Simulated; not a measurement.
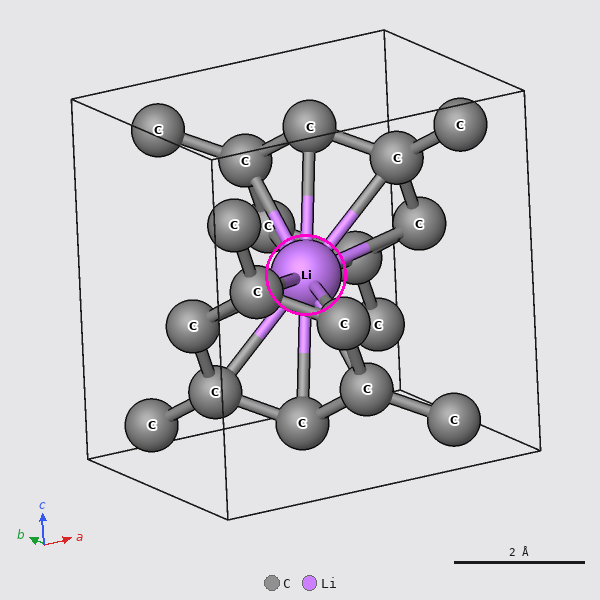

The figure gives a ball-and-stick picture of the atoms, viewed slightly off an axis. The parallelepiped is the supercell. The host is C, in a cell of 18 sites, and the cell is neutral. A ring marks the defect's site.

**How does this supercell depart from the perfect host?**

An interstitial lithium atom. It is bonded to twelve C at about 2.3 Å.

The atoms were relaxed in the host's cell with DFT PBE+D3(BJ), scalar-relativistic, plane waves, PAW.

Time and hardware: the PBE+D3(BJ) relaxation behind this took 10 s of wall time on 4 threads of Arm Neoverse V2. Shared machine; development build.
